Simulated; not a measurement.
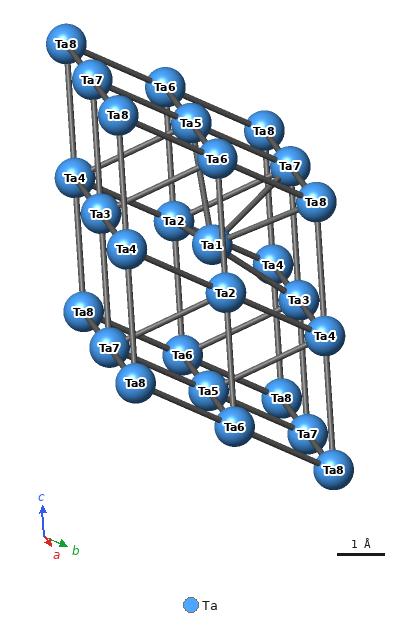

The input geometry of run 1 (ball-and-stick view of the cell of the calculation, seen slightly off an axis; atoms are numbered from 1 in the order of the input). An atom can appear more than once, as a periodic image. Near neighbours in the periodic cell (some may lie outside the picture): Ta has 5 Ta at 2.63 to 2.85 Å; Ta has 7 Ta at 2.63 to 2.86 Å; Ta has 8 Ta at 2.86 Å; Ta has 9 Ta at 2.85 to 2.86 Å.

# What a change does: single-point calculation on Ta

System: Ta (I4mm, 8 atoms in the cell).
Method of run 1: DFT PBEsol, scalar-relativistic, plane waves, PAW, no spin polarisation.

The structure derives from an entry of the Crystallography Open Database. Text and figures count atoms from 1; the logs count them from 0 in places.

### The input, run 1
```yaml
crystal:
  lattice:
    - [-3.30256, -3.30256, 3.30256]
    - [-3.30256, 3.30256, -3.30256]
    - [3.30256, -3.30256, -3.30256]
  atoms:
    - { symbol: Ta, position: [0.5, 0.5681289666, 0.5681289666] }
    - { symbol: Ta, position: [0.0, 0.5, 0.5] }
    - { symbol: Ta, position: [0.5, 0.0, 0.5] }
    - { symbol: Ta, position: [0.0, 0.0, 0.5] }
    - { symbol: Ta, position: [0.5, 0.5, 0.0] }
    - { symbol: Ta, position: [0.0, 0.5, 0.0] }
    - { symbol: Ta, position: [0.5, 0.0, 0.0] }
    - { symbol: Ta, position: [0.0, 0.0, 0.0] }
basis:
  ecutwfc: 420
kpoints:
  mp_grid: { grid: [10, 10, 10] }
hamiltonian:
  xc: pbesol
scf:
  occupations: { method: gaussian, width: 0.15 }
output:
  forces: true
  stress: true
  eigenvalues: true
```

Command:
```bash
dft run input.yaml --threads 2 --pin off --max-ram 5120MiB --backend cpu --events-out ev --progress --plain --runs-dir out
```

Hardware: 2 threads of Intel Xeon (Sapphire Rapids), 32 GiB of memory available, shared host.

### Output, shortened to warnings, some set-up lines, iterations and results (run 1)
```
Basis set: ecut = 420 eV, 2779 PW (Γ), exchange–correlation on 80×80×80 points (8 copies of the dense FFT grid, shifted against one another)
Symmetry: 8 space group operations
k-points: 102 of 1000 (time reversal used)
Initial density: superposition of atomic densities (neutral atoms: chi_scale 0, normalization atom), corrected by the library's trained network
[...]
SCF iter   1: F=—  HF=-78451.051691 eV  |F-HF|=—  |Δ(HF+E_count)|=         —  Δρ=5.52e-3  dr2=6.84e-2  ethr=1.77e-3  ⟨swp⟩=5.1  Hψ=25266  notcnv=0
SCF iter   2: F=—  HF=-78451.041396 eV  |F-HF|=—  |Δ(HF+E_count)|=   1.03e-2  Δρ=2.47e-3  dr2=6.77e-3  ethr=6.58e-5  ⟨swp⟩=1.4  Hψ=7522  notcnv=0
SCF iter   3: F=—  HF=-78451.040139 eV  |F-HF|=—  |Δ(HF+E_count)|=   1.26e-3  Δρ=9.15e-4  dr2=1.19e-3  ethr=6.51e-6  ⟨swp⟩=2.1  Hψ=7522  notcnv=0
SCF iter   4: F=—  HF=-78451.039948 eV  |F-HF|=—  |Δ(HF+E_count)|=   1.91e-4  Δρ=1.42e-4  dr2=3.14e-5  ethr=1.14e-6  ⟨swp⟩=2.0  Hψ=7966  notcnv=0
SCF iter   5: F=—  HF=-78451.039950 eV  |F-HF|=—  |Δ(HF+E_count)|=   1.90e-6  Δρ=3.55e-5  dr2=4.39e-6  ethr=3.02e-8  ⟨swp⟩=2.0  Hψ=8201  notcnv=0
SCF iter   6: F=—  HF=-78451.039950 eV  |F-HF|=—  |Δ(HF+E_count)|=   5.22e-7  Δρ=1.20e-5  dr2=3.49e-7  ethr=4.22e-9  ⟨swp⟩=2.0  Hψ=7843  notcnv=0
SCF iter   7: F=-78451.039950 eV  HF=-78451.039950 eV  |F-HF|=2.36e-8  |Δ(HF+E_count)|=   4.70e-8  Δρ=2.95e-6  dr2=2.79e-8  ethr=9.62e-11  ⟨swp⟩=10.2  Hψ=24486  notcnv=0
SCF 1 converged in 7 iterations: F = -78451.039950 eV  dr2 = 2.79e-8
SCF converged after 7 iterations
Free energy (F): -78451.039950 eV
Harris-Foulkes:  -78451.039950 eV  (|F-HF|=2.36e-8)
Internal energy: -78450.936487 eV  (E = F + TS)
E sigma→0 (E₀):  -78450.988219 eV
Entropy (-TS):   -0.103462 eV (-12.933 meV/atom)
Fermi energy:    18.549973 eV
--- Per-component energies (eV) ---
  E_band       = -843.186979
  E_kinetic    = 2932.170014
  E_local      = -4501.190638  (includes V_loc(G=0)·N_el)
  E_nonlocal   = 142.729349
  E_hartree    = 1568.278062
  E_xc         = -1736.164653
  E_vxc        = -1630.879986  (∫ρ·V_xc dr)
  E_paw        = -66181.381943  (= ΣΔE_a)
  E_vpaw       = -922.572521  (= ΣTr[D̂ρ^β])
  E_aug_tail   = 0.001207  (compensation charges beyond the density's cutoff)
  E_ewald      = -10677.087057
  E_core_change = 1.709172  (= ΣΔE_core)
  E_smearing   = -0.103462  (= −TS)
  E_closure    = -0.000000  (closes the sum)
  Σ components = -78451.039950   (vs F -78451.039950, Δ=0.00e0)
--- Forces (eV/Å), atoms counted from 1 ---
  atom   1  Ta     0.00000000    -0.00000000     4.22839129
  atom   2  Ta     0.55577770     0.55577770    -0.76214129
  atom   3  Ta    -0.55577770     0.55577770    -0.76214129
  atom   4  Ta    -0.00000000     0.00000000    -0.53795552
  atom   5  Ta     0.55577770    -0.55577770    -0.76214129
  atom   6  Ta     0.00000000     0.00000000    -0.53795552
  atom   7  Ta     0.00000000     0.00000000    -0.10395524
  atom   8  Ta    -0.55577770    -0.55577770    -0.76214129
  max |Σ_I F_I| component: 4.02e-5 eV/Å
--- Stress (GPa, compression-positive) ---
        0.188585       0.000000       0.000000
        0.000000       0.188585      -0.000000
        0.000000       0.000000      -1.313076
  P = ⅓ Tr σ = -0.3120 GPa (-3.120 kbar)
```

Run 2 used a changed input.

### The two runs side by side

| quantity | run 1 | run 2 |
| --- | --- | --- |
| outcome | converged | converged |
| free energy per atom (eV) | −9806.3800 | −9806.4713 |
| energy per atom, smearing taken to zero (eV) | −9806.3735 | −9806.4642 |
| gap on the mesh (eV) | 0.00 | 0.00 |
| pressure (GPa) | −0.31 | −2.90 |
| largest force (eV/Å) | 4.228 | 2.214 |
| SCF iterations | 7 | 6 |
| irreducible k-points | 102 | 102 |
| plane waves at Γ | 2779 | 2779 |
| wall time (shared host) | 21 s | 23 s |

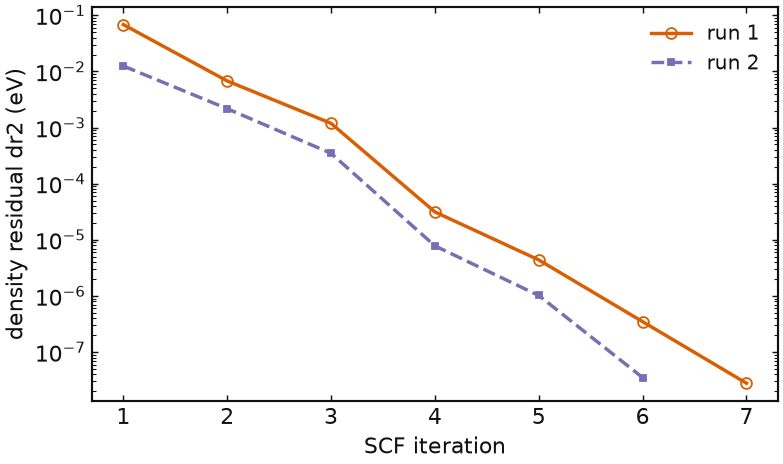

Convergence of the two runs: density residual dr2 against the SCF iteration. Run 1 takes 7 iterations in all, and run 2 takes 6.

Which change of the input explains these differences?

The change (lines with − go, lines with + come):
```diff
-    - { symbol: Ta, position: [0.5, 0.5681289666, 0.5681289666] }
+    - { symbol: Ta, position: [0.5, 0.5340644833, 0.5340644833] }
```

With the same functional and potentials, run 2 lies 91.3 meV per atom lower. The pressure goes from −0.31 to −2.90 GPa. The largest force goes from 4.228 to 2.214 eV/Å. The SCF takes 6 iterations against 7.

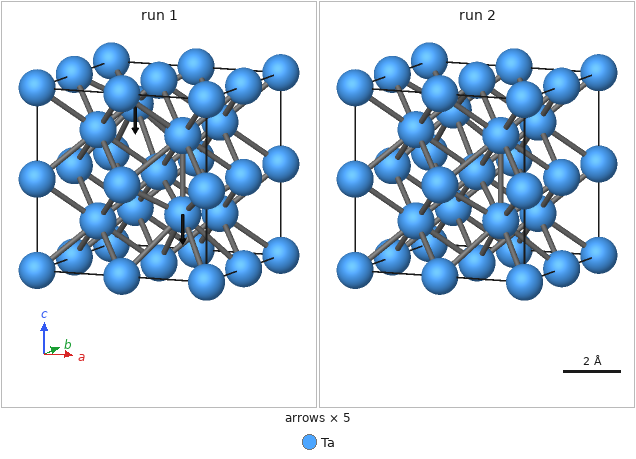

The two input geometries at one scale (ball-and-stick view of the cell 2 times as large as that of the calculation, set on its symmetry axes, seen slightly off an axis). The black arrows on the first give the shifts of the atoms relative to the cell, magnified 5 times. The largest move is that of a Ta atom, 0.22 Å. The cell stays as it was. Among the contacts that change: Ta–Ta 2.853 → 3.078 Å, Ta–Ta 3.141 → 2.996 Å, Ta–Ta 2.626 → 2.736 Å.

### Output, shortened to warnings, some set-up lines, iterations and results (run 2)
```
Basis set: ecut = 420 eV, 2779 PW (Γ), exchange–correlation on 80×80×80 points (8 copies of the dense FFT grid, shifted against one another)
Symmetry: 8 space group operations
k-points: 102 of 1000 (time reversal used)
Initial density: superposition of atomic densities (neutral atoms: chi_scale 0, normalization atom), corrected by the library's trained network
[...]
SCF iter   1: F=—  HF=-78451.773142 eV  |F-HF|=—  |Δ(HF+E_count)|=         —  Δρ=2.93e-3  dr2=1.25e-2  ethr=1.77e-3  ⟨swp⟩=5.2  Hψ=24921  notcnv=0  defer=1
SCF iter   2: F=—  HF=-78451.770094 eV  |F-HF|=—  |Δ(HF+E_count)|=   3.05e-3  Δρ=1.51e-3  dr2=2.17e-3  ethr=1.20e-5  ⟨swp⟩=2.2  Hψ=10915  notcnv=0  defer=1
SCF iter   3: F=—  HF=-78451.770071 eV  |F-HF|=—  |Δ(HF+E_count)|=   2.30e-5  Δρ=4.72e-4  dr2=3.48e-4  ethr=2.09e-6  ⟨swp⟩=2.2  Hψ=7791  notcnv=0  defer=1
SCF iter   4: F=—  HF=-78451.770047 eV  |F-HF|=—  |Δ(HF+E_count)|=   2.36e-5  Δρ=7.59e-5  dr2=7.81e-6  ethr=3.35e-7  ⟨swp⟩=2.0  Hψ=7904  notcnv=0  defer=1
SCF iter   5: F=—  HF=-78451.770054 eV  |F-HF|=—  |Δ(HF+E_count)|=   6.31e-6  Δρ=2.39e-5  dr2=1.02e-6  ethr=7.51e-9  ⟨swp⟩=2.0  Hψ=8246  notcnv=0  defer=1
SCF iter   6: F=-78451.770053 eV  HF=-78451.770053 eV  |F-HF|=1.39e-8  |Δ(HF+E_count)|=   1.50e-7  Δρ=5.27e-6  dr2=3.52e-8  ethr=9.62e-11  ⟨swp⟩=9.0  Hψ=28949  notcnv=0
SCF 1 converged in 6 iterations: F = -78451.770053 eV  dr2 = 3.52e-8
SCF converged after 6 iterations
Free energy (F): -78451.770053 eV
Harris-Foulkes:  -78451.770053 eV  (|F-HF|=1.39e-8)
Internal energy: -78451.657619 eV  (E = F + TS)
E sigma→0 (E₀):  -78451.713836 eV
Entropy (-TS):   -0.112434 eV (-14.054 meV/atom)
Fermi energy:    18.493635 eV
--- Per-component energies (eV) ---
  E_band       = -842.414176
  E_kinetic    = 2928.942757
  E_local      = -4425.811557  (includes V_loc(G=0)·N_el)
  E_nonlocal   = 140.968203
  E_hartree    = 1532.536261
  E_xc         = -1735.382311
  E_vxc        = -1629.863208  (∫ρ·V_xc dr)
  E_paw        = -66180.618132  (= ΣΔE_a)
  E_vpaw       = -921.723256  (= ΣTr[D̂ρ^β])
  E_aug_tail   = 0.001224  (compensation charges beyond the density's cutoff)
  E_ewald      = -10714.003236
  E_core_change = 1.709172  (= ΣΔE_core)
  E_smearing   = -0.112434  (= −TS)
  E_closure    = 0.000000  (closes the sum)
  Σ components = -78451.770053   (vs F -78451.770053, Δ=0.00e0)
--- Forces (eV/Å), atoms counted from 1 ---
  atom   1  Ta     0.00000000     0.00000000     2.21438198
  atom   2  Ta     0.20660535     0.20660535    -0.46610196
  atom   3  Ta    -0.20660535     0.20660535    -0.46610196
  atom   4  Ta    -0.00000000     0.00000000    -0.27874492
  atom   5  Ta     0.20660535    -0.20660535    -0.46610196
  atom   6  Ta     0.00000000    -0.00000000    -0.27874492
  atom   7  Ta     0.00000000     0.00000000     0.20751117
  atom   8  Ta    -0.20660535    -0.20660535    -0.46610196
  max |Σ_I F_I| component: 4.53e-6 eV/Å
--- Stress (GPa, compression-positive) ---
       -2.783934      -0.000000       0.000000
       -0.000000      -2.783934       0.000000
        0.000000      -0.000000      -3.121594
  P = ⅓ Tr σ = -2.8965 GPa (-28.965 kbar)
```

For both runs: Spin–orbit coupling is left out, which matters for Ta.
